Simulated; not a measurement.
# Run report: AlAs, geometry relaxation

- system: AlAs (F-43m, 2 atoms in the cell)
- method: DFT, PBE, plane waves, PAW

The structure derives from an entry of the Crystallography Open Database.

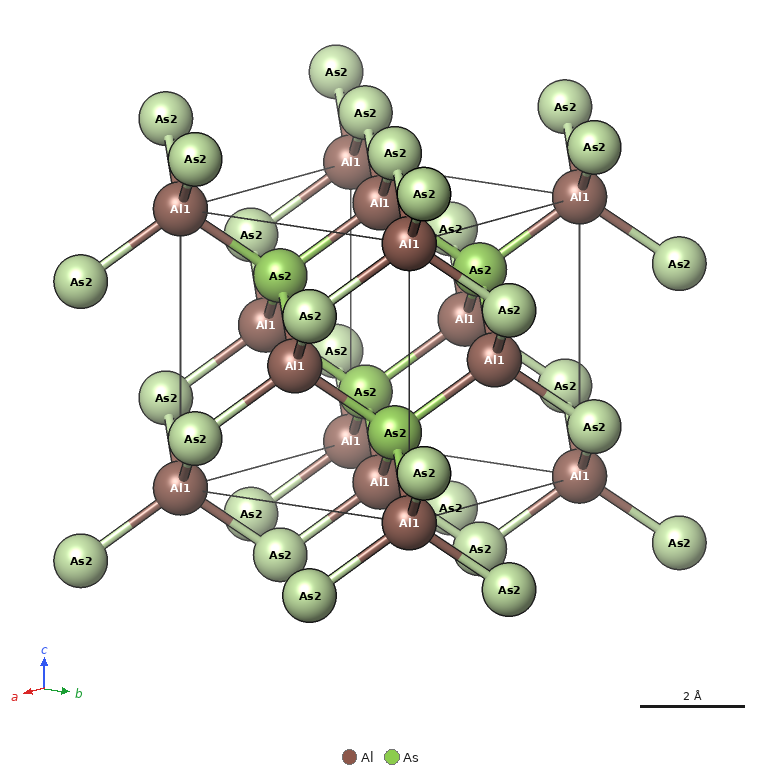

*The input geometry (ball-and-stick view of the cell 4 times as large as that of the calculation, set on its symmetry axes, seen at an oblique angle; neighbours outside the cell are drawn fainter; atoms are numbered from 1 in the order of the input).*

## The input
```yaml
crystal:
  lattice:
    - [0.0, 2.7471665032, 2.7471665032]
    - [2.7471665032, 0.0, 2.7471665032]
    - [2.7471665032, 2.7471665032, 0.0]
  atoms:
    - { symbol: Al, position: [0.0, 0.0, 0.0] }
    - { symbol: As, position: [0.75, 0.75, 0.75] }
basis:
  ecutwfc: "40 Ry/bohr"
kpoints:
  mp_grid: { grid: [8, 8, 8] }
hamiltonian:
  xc: pbe
scf:
  occupations: { method: fixed }
  max_iter: 50
output:
  forces: true
  eigenvalues: true
  stress: true
relax:
  adjacent_minimum: "off"
  f_tol: 0.001
  max_steps: 60
  cell: { stress_tol: 0.02, p_target: 22.0 }
```

Run on 1 thread of Arm Neoverse V1, 24 GiB of memory available, shared host.

Run as:
```bash
dft run input.yaml --threads 1 --pin off --max-ram 3072MiB --backend cpu --events-out ev --progress --plain --runs-dir out
```

## The program's output
```
Error: YAML parse error: error: line 10 column 12: unknown unit factor `Ry/bohr`
  --> <input>:10:12
   |
 8 |     - { symbol: As, position: [0.75, 0.75, 0.75] }
 9 | basis:
10 |   ecutwfc: "40 Ry/bohr"
   |            ^ unknown unit factor `Ry/bohr`
11 | kpoints:
12 |   mp_grid: { grid: [8, 8, 8] }
   |
```

## What the run reported

- outcome: refused by the program
- space group (tolerance 0.01 Å): F-43m (216)

## What went wrong

A setting was made wrong on purpose: a cutoff in the wrong unit (`basis.ecutwfc`). The program refused the input: “YAML parse error: error: line 10 column 12: unknown unit factor `Ry/bohr` --> <input>:10:12 | 8 | - { symbol: As, position: [0.75, 0.75, 0.75] } 9 | basis: 10 | ecutwfc: "40 Ry/bohr" | ^ unknown unit factor `Ry/bohr` 11 | kpoints: 12 | mp_grid: { grid: [8, 8, 8] } |”

The run behind this (2 atoms in its input) lasted 0.02 s of wall time on one thread of Arm Neoverse V1. The machine was shared, and the program was a development build.
